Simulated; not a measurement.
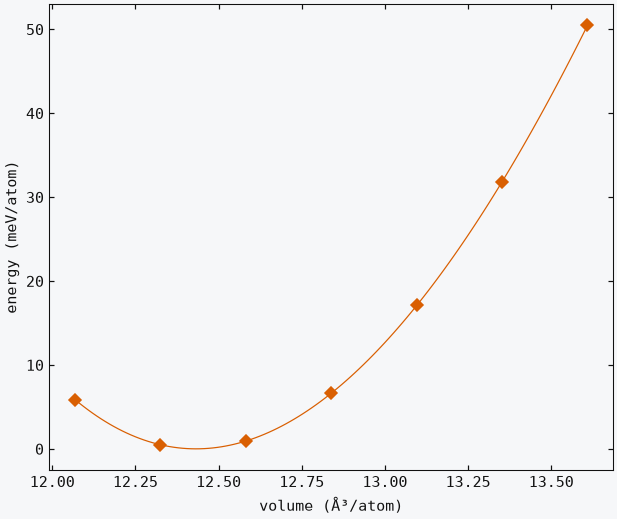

The plot gives the computed energy against volume for LuC₂, space group I4/mmm (No. 139).

Starting cell:
```
Lu C
1.0
    -1.78296    1.78296    3.02895
     1.78296   -1.78296    3.02895
     1.78296    1.78296   -3.02895
Lu C
1 2
Direct
  0.00000 0.00000 0.00000
  0.39206 0.39206 0.00000
  0.60794 0.60794 0.00000
```

How it was computed, with an electronic-structure code: plane-wave DFT, no spin polarisation; energies at scaled volumes of the given cell, shape and fractions fixed, counted from the fit's minimum, third-order Birch-Murnaghan fit. Level: PBEsol.

- k mesh: 10×10×10
- occupations: Fermi–Dirac
- smearing width: 0.05 eV
- potentials: built-in PAW
- wave cutoff: 420 eV
- density cutoff: 1680 eV

This calculation gives: equilibrium volume 12.43 Å³/atom and bulk modulus 168 GPa.

Now Lu is replaced by Ba on all its sites, which gives BaC₂ in the same structure. The second calculation uses k mesh 9×9×9. How do these quantities change?

The equilibrium volume rises from 12.43 to 22.71 Å³/atom (+83 %) and the bulk modulus falls from 168 to 70 GPa (−58 %).

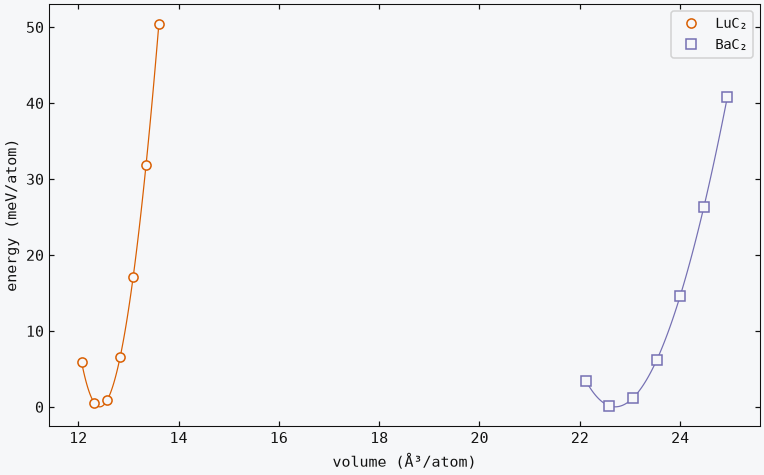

The two results together.

For both, limits of the calculation: the atomic fractions, and in a volume scan the shape, are frozen while scaling, which makes layered, chain and framework solids too stiff.

V0 and the bulk modulus come from third-order Birch–Murnaghan fits.

Of two timed runs behind this (PBEsol equation of state; inputs of 3 atoms), the shorter needed 19 s of wall time and the longer 20 s, on 2 threads of AMD EPYC 7R43 (Zen 3) or Intel Xeon at 2.7 GHz. The hosts were shared with other jobs. The program was a development build.
